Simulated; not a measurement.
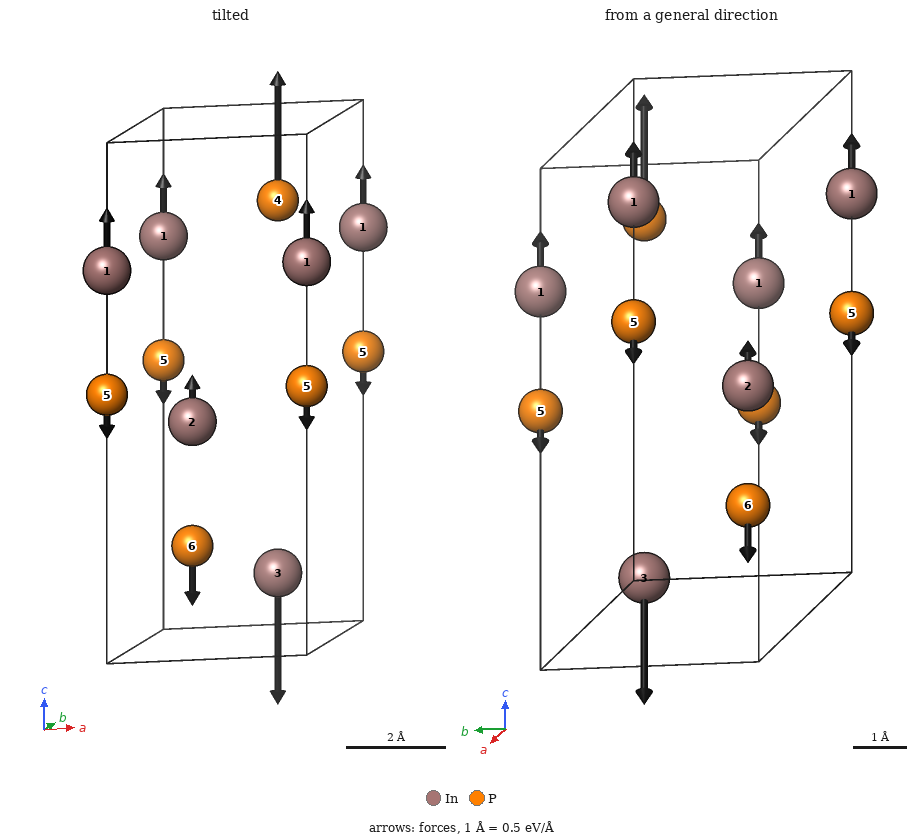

Shown here is a spheres-only view of the crystal, taken slightly off an axis and from a general direction. One simulation cell is outlined, and atoms on its boundary appear in each equivalent place. The arrows are the computed forces on the atoms.

System: InP. Electronic-structure method: DFT r2SCAN, scalar-relativistic, plane waves, PAW. Parameters: a cutoff energy of 500 eV, a 7×7×3 mesh of k-points, Gaussian smearing of 0.05 eV, no spin polarisation.

Does the picture show a structure at its energy minimum?

Answer. No. The atoms still feel forces of up to about 1.1 eV/Å, far above a usual threshold of 0.01 to 0.03 eV/Å.

Where does the largest force act?

Answer. In3 and P4, about 1.1 eV/Å.

List the mean force on each species.

Answer. Mean magnitudes: about In 0.6 eV/Å, P 0.61 eV/Å.

The cell started as a structure as deposited in the Crystallography Open Database. The crystal was then opened or pressed together across a cut. It was run through an electronic-structure code as a DFT input.

The r2SCAN single point behind this (6 atoms in its input) took 11 s of wall time on 2 threads of Intel Xeon Platinum 8175M (Skylake/Cascade Lake), with a peak memory of 0.77 GiB. The host was shared with other jobs. The program was a development build.
